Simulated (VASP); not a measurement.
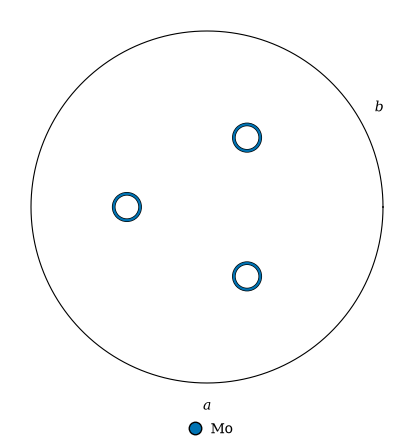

For Te2Mo, a cell listed in the Materials Project, as set up for an electronic-structure calculation: directions from one tellurium atom at (2/3, 1/3, 0.921) to its bonded neighbours, in stereographic projection down c (filled: above the plane of the page or in it, open: below). Symmetry computed with spglib at a tolerance of 0.002 Å; standard conventional cell.

Neighbours are counted up to 3.49 Å for Mo.

```cif
data_structure
_symmetry_space_group_name_H-M 'P 1'
_symmetry_Int_Tables_number 1
_cell_length_a 3.5604
_cell_length_b 3.5604
_cell_length_c 24.8113
_cell_angle_alpha 90.000
_cell_angle_beta 90.000
_cell_angle_gamma 120.000
_cell_volume 272.38
loop_
_atom_site_label
_atom_site_type_symbol
_atom_site_fract_x
_atom_site_fract_y
_atom_site_fract_z
_atom_site_occupancy
Te1 Te 0.33333 0.66667 0.22364 1
Te2 Te 0.66667 0.33333 0.92063 1
Te3 Te 0.66667 0.33333 0.77636 1
Te4 Te 0.33333 0.66667 0.07937 1
Mo1 Mo 0.66667 0.33333 0.15154 1
Mo2 Mo 0.33333 0.66667 0.84846 1
```

How many neighbours are there, and at what angles?

3: 3 Mo at 2.73 Å. Angles between bonds: 82° (3×).

What is the site's symmetry in the crystal?

Point group 3m (C3v), order 6: one threefold axis, three mirror planes. In P-3m1 (No. 164) this is Wyckoff position 2d.

Time and hardware: the PBE single point behind this (6 atoms in its input) took 4.7 min (wall time) on one MPI rank of Intel Xeon 6975P-C (Granite Rapids). Command: `mpirun -np 1 vasp_std > vasp.out`. The host was shared with other jobs, which can slow a run.
